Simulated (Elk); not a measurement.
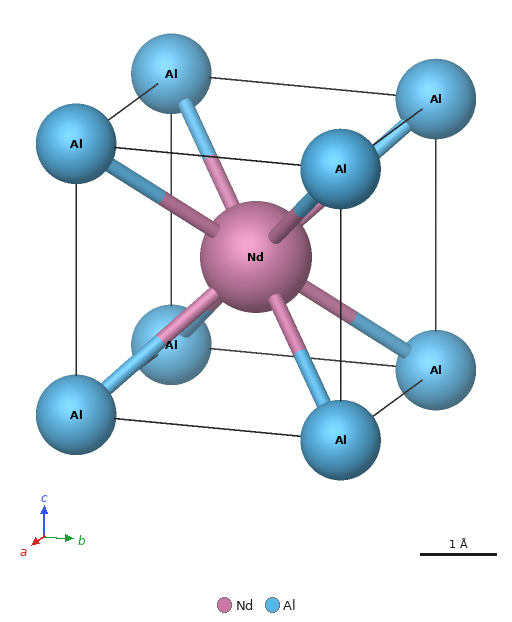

Fig. 1: The structure (ball-and-stick view of the cell of the calculation, seen slightly off an axis). Near neighbours in the crystal (not all of them lie inside the picture): Nd has 8 Al at 3.23 Å; Al has 8 Nd at 3.23 Å.

Run report: NdAl, optical-spectrum calculation (part 1 of 2)

NdAl (2 atoms in the cell), computed with DFT, LDA (Perdew-Wang), all-electron APW+lo, Dirac cores, scalar-relativistic bands with second-variational spin-orbit coupling (Elk 11.2.3 (patched build)).

The structure derives from an entry of the Crystallography Open Database. It belongs to a series of runs on one base structure; here: spin-orbit coupling with moments along z; Kerr spectrum broadened by 0.4 eV, Elk.

Standard output
```
┌─────────────────────────────────┐
│ Elk code version 11.2.3 started │
└─────────────────────────────────┘

┌──────────────────┐
│ Current task : 0 │
└──────────────────┘

Warning(chksvso): spin-orbit splittings by the second variation are low, by 9 per cent in xenon's
 p shell and 22 in radon's: local-orbitals by j (lorbdm 7 and 8, zora) mend levels alone

Info(findsymcrys): atomic basis shift (lattice) :
  0.5000000000      0.5000000000      0.5000000000
See GEOMETRY.OUT for new atomic positions

Warning(gndstate): core states of species 2 leak from the muffin-tin :   0.4955488087E-03

┌───────────────────┐
│ Current task : 15 │
└───────────────────┘

Warning(chksvso): spin-orbit splittings by the second variation are low, by 9 per cent in xenon's
 p shell and 22 in radon's: local-orbitals by j (lorbdm 7 and 8, zora) mend levels alone

Info(writelsj):
 muffin-tin L, S and J expectation values written to LSJ.OUT

┌──────────────────┐
│ Elk code stopped │
└──────────────────┘
--- run 2 ---

┌─────────────────────────────────┐
│ Elk code version 11.2.3 started │
└─────────────────────────────────┘

┌──────────────────┐
│ Current task : 1 │
└──────────────────┘

Warning(chksvso): spin-orbit splittings by the second variation are low, by 9 per cent in xenon's
 p shell and 22 in radon's: local-orbitals by j (lorbdm 7 and 8, zora) mend levels alone

Info(findsymcrys): atomic basis shift (lattice) :
  0.5000000000      0.5000000000      0.5000000000
See GEOMETRY.OUT for new atomic positions

Warning(gndstate): core states of species 2 leak from the muffin-tin :   0.4954665349E-03

┌───────────────────┐
│ Current task : 15 │
└───────────────────┘

Warning(chksvso): spin-orbit splittings by the second variation are low, by 9 per cent in xenon's
 p shell and 22 in radon's: local-orbitals by j (lorbdm 7 and 8, zora) mend levels alone

Info(writelsj):
 muffin-tin L, S and J expectation values written to LSJ.OUT

┌────────────────────┐
│ Current task : 120 │
└────────────────────┘

Warning(chksvso): spin-orbit splittings by the second variation are low, by 9 per cent in xenon's
 p shell and 22 in radon's: local-orbitals by j (lorbdm 7 and 8, zora) mend levels alone

Info(writepmat):
 momentum matrix elements written to file PMAT.OUT

┌──────────────────┐
│ Elk code stopped │
└──────────────────┘
--- run 3 ---

┌─────────────────────────────────┐
│ Elk code version 11.2.3 started │
└─────────────────────────────────┘

┌────────────────────┐
│ Current task : 122 │
└────────────────────┘

Warning(chksvso): spin-orbit splittings by the second variation are low, by 9 per cent in xenon's
 p shell and 22 in radon's: local-orbitals by j (lorbdm 7 and 8, zora) mend levels alone

Info(findsymcrys): atomic basis shift (lattice) :
  0.5000000000      0.5000000000      0.5000000000
See GEOMETRY.OUT for new atomic positions

Info(dielectric):
 dielectric tensor written to EPSILON_ij.OUT
 optical conductivity written to SIGMA_ij.OUT
 plasma frequency written to PLASMA_ij.OUT
 for components
  i = 1, j = 1
  i = 1, j = 2

Info(moke):
 complex Kerr angle in degrees written to KERR.OUT

┌──────────────────┐
│ Elk code stopped │
└──────────────────┘
```

INFO.OUT (set-up, first and last loops)
```
┌─────────────────────────┐
│ Elk code version 11.2.3 │
└─────────────────────────┘

All units are atomic (Hartree, Bohr, etc.)

┌──────────────────────────────────────────┐
│ Ground-state run resuming from STATE.OUT │
└──────────────────────────────────────────┘

Lattice vectors :
   7.048678445       0.000000000       0.000000000
   0.000000000       7.048678445       0.000000000
   0.000000000       0.000000000       7.048678445

Reciprocal lattice vectors :
  0.8913990553       0.000000000       0.000000000
   0.000000000      0.8913990553       0.000000000
   0.000000000       0.000000000      0.8913990553

Unit cell volume      :    350.2056082
Brillouin zone volume :   0.7082988041

Muffin-tin inner radius fraction :   0.1000000000E-01

Nuclei treated as point charges

Species : 1 (Nd)
 parameters loaded from : Nd.in
 name : neodymium
 nuclear charge    :   -60.00000000
 electronic charge :    60.00000000
 atomic mass :    262933.4353
 muffin-tin radius :    2.800000000
 number of radial points in muffin-tin :   1049
 inner part over the whole radius :   0.9789175703E-02
 number on inner part of muffin-tin    :    757
 approximate nuclear radius :   0.9389784168E-04
 number of mesh points to nuclear radius :    399
 atomic positions (lattice), magnetic fields (Cartesian) :
  1 :   0.00000000  0.00000000  0.00000000    0.00000000  0.00000000  0.00000000

Species : 2 (Al)
 parameters loaded from : Al.in
 name : aluminium
 nuclear charge    :   -13.00000000
 electronic charge :    13.00000000
 atomic mass :    49184.33496
 muffin-tin radius :    2.200000000
 number of radial points in muffin-tin :    597
 inner part over the whole radius :   0.9988253821E-02
 number on inner part of muffin-tin    :    421
 approximate nuclear radius :   0.5839653600E-04
 number of mesh points to nuclear radius :    194
 atomic positions (lattice), magnetic fields (Cartesian) :
  1 :   0.50000000  0.50000000  0.50000000    0.00000000  0.00000000  0.00000000

Total number of atoms per unit cell :    2
Total muffin-tin volume :    136.5545607
 ratio of muffin-tin to unit cell volume :   0.3899268244

Spin treatment :
 spin-polarised
 spin-orbit coupling
 global magnetic field (Cartesian) :    0.000000000       0.000000000       0.000000000
 collinear magnetisation in z-direction

Number of Bravais lattice symmetries :   48
Number of crystal symmetries         :    8
Crystal has inversion symmetry
Real symmetric eigensolver will be used

k-point grid :     12    12    12
k-point offset :    0.000000000       0.000000000       0.000000000
k-point set is reduced with full crystal symmetry group
Total number of k-points :      266

Muffin-tin radius times maximum |G+k| :    7.500000000
 using average radius
Maximum |G+k| for APW functions       :    3.000000000
Maximum (1/2)|G+k|²                   :    4.500000000
Maximum |G| for potential and density :    14.00000000
Constant for pseudocharge density :   10
 order of it for each species :   17  17
 order of it for pair densities of each species (exact exchange by exxq0 0: 18) :   14   8
Radial integration step length :    4

G-vector grid sizes :     32    32    32
Number of G-vectors :    16279

Maximum angular momentum used for
 APW functions            :    9
 outer part of muffin-tin :    7
 inner part of muffin-tin :    2

Total nuclear charge    :   -73.00000000
Total core charge       :    50.00000000
Total valence charge    :    23.00000000
Total excess charge     :    0.000000000
Total electronic charge :    73.00000000

Effective Wigner radius, rₛ :    1.046254187

Number of empty states         :     28
Total number of valence states :     80
Total number of core states    :     50

Third-order local-orbitals added for an l without core states : T
Total number of local-orbitals :     54

Exchange-correlation functional :      3     0     0
 Perdew-Wang/Ceperley-Alder, Phys. Rev. B 45, 13244 (1992)
 gradient requirement :    0
 local density approximation (LDA)

Smearing type :    3
 Fermi-Dirac
Smearing width :   0.1837500000E-02
Effective electronic temperature (K) :    580.2366081

Mixing type :    3
 Broyden mixing, J. Phys. A: Math. Gen. 17, L317 (1984)

Potential read in from STATE.OUT

┌──────────────────────────────┐
│ Self-consistent loop started │
└──────────────────────────────┘

┌─────────────────┐
│ Loop number : 1 │
└─────────────────┘

Energies :
 Fermi                       :     0.24991938961745
 sum of occupied eigenvalues :     -6065.4803026794
 electron kinetic            :      10617.063426910
 core electron kinetic       :      10445.368413705
 Coulomb                     :     -20248.277924089
 Coulomb potential           :     -16372.830199754
 nuclear-nuclear             :     -847.30736455956
 electron-nuclear            :     -22443.080051690
 Hartree                     :      3042.1094921603
 Madelung                    :     -12061.862824212
 xc potential                :     -309.57487674812
 xc effective B-field        :    -0.13800010284178
 external B-field            :      0.0000000000000
 exchange                    :     -227.05254141434
 correlation                 :     -6.8624187593663
 electron entropic           :    -0.25581764860838E-02
 total energy                :     -9865.1320155301
 (external B-field energy excluded from total)

Charges :
 core                        :    50.00000000
 valence                     :    23.00000000
 interstitial                :    3.889550614
 muffin-tins (core leakage)
  species : 1 (Nd)
   atom 1                    :    57.93433092     (  0.5921886507E-04)
  species : 2 (Al)
   atom 1                    :    11.17611846     (  0.4955487978E-03)
 total in muffin-tins        :    69.11044939
 total calculated charge     :    72.99945716
 total charge                :    73.00000000
 error                       :   0.5428447867E-03

Moments :
 interstitial                :   0.2110694418
 muffin-tins
  species : 1 (Nd)
   atom 1                    :    3.326474198
  species : 2 (Al)
   atom 1                    :   0.2550197562E-02
 total in muffin-tins        :    3.329024395
 total moment                :    3.540093837

┌─────────────────┐
│ Loop number : 2 │
└─────────────────┘

Energies :
 Fermi                       :     0.24987078879110
 sum of occupied eigenvalues :     -6065.4849758527
 electron kinetic            :      10617.105445618
 core electron kinetic       :      10445.379710614
 Coulomb                     :     -20248.306870403
 Coulomb potential           :     -16372.771799317
 nuclear-nuclear             :     -847.30736455956
 electron-nuclear            :     -22443.196564860
 Hartree                     :      3042.1970590161
 Madelung                    :     -12061.920970744
 xc potential                :     -309.67994096571
 xc effective B-field        :    -0.13816294302751
 external B-field            :      0.0000000000000
 exchange                    :     -227.05500426520
 correlation                 :     -6.8624782207314
 electron entropic           :    -0.25574594560672E-02
 total energy                :     -9865.1214647303
 (external B-field energy excluded from total)

Charges :
 core                        :    50.00000000
 valence                     :    23.00000000
 interstitial                :    3.888347594
 muffin-tins (core leakage)
  species : 1 (Nd)
   atom 1                    :    57.93584993     (  0.5921324890E-04)
  species : 2 (Al)
   atom 1                    :    11.17580247     (  0.4955496920E-03)
 total in muffin-tins        :    69.11165241
 total calculated charge     :    72.99945726
 total charge                :    73.00000000
 error                       :   0.5427393898E-03

Moments :
 interstitial                :   0.2113715595
 muffin-tins
  species : 1 (Nd)
   atom 1                    :    3.328549629
  species : 2 (Al)
   atom 1                    :   0.2609467221E-02
 total in muffin-tins        :    3.331159096
 total moment                :    3.542530655

RMS change in Kohn-Sham potential (target) :   0.4159467300E-02 (  0.1000000000E-03)
Absolute change in total energy (target)   :   0.1055079977E-01 (  0.1000000000E-02)

[... loops left out ...]

┌─────────────────┐
│ Loop number : 7 │
└─────────────────┘

Energies :
 Fermi                       :     0.24966910260388
 sum of occupied eigenvalues :     -6065.5068859455
 electron kinetic            :      10617.244343475
 core electron kinetic       :      10445.372863722
 Coulomb                     :     -20248.446960279
 Coulomb potential           :     -16372.487626152
 nuclear-nuclear             :     -847.30736455956
 electron-nuclear            :     -22443.761901064
 Hartree                     :      3042.6223053451
 Madelung                    :     -12062.203147203
 xc potential                :     -310.12475775443
 xc effective B-field        :    -0.13883299550114
 external B-field            :      0.0000000000000
 exchange                    :     -227.06698510706
 correlation                 :     -6.8627868752812
 electron entropic           :    -0.25562079960606E-02
 total energy                :     -9865.1349449941
 (external B-field energy excluded from total)

Charges :
 core                        :    50.00000000
 valence                     :    23.00000000
 interstitial                :    3.882522522
 muffin-tins (core leakage)
  species : 1 (Nd)
   atom 1                    :    57.94296511     (  0.5917898158E-04)
  species : 2 (Al)
   atom 1                    :    11.17451237     (  0.4954685101E-03)
 total in muffin-tins        :    69.11747748
 total calculated charge     :    72.99945781
 total charge                :    73.00000000
 error                       :   0.5421879460E-03
```

Time and hardware: the Elk run behind this (2 atoms in its input) took 4.3 min (wall time) on 2 threads of Intel Xeon Platinum 8488C (Sapphire Rapids). Command: `OMP_NUM_THREADS=2 elk`. The host was shared with other jobs, which can slow a run.
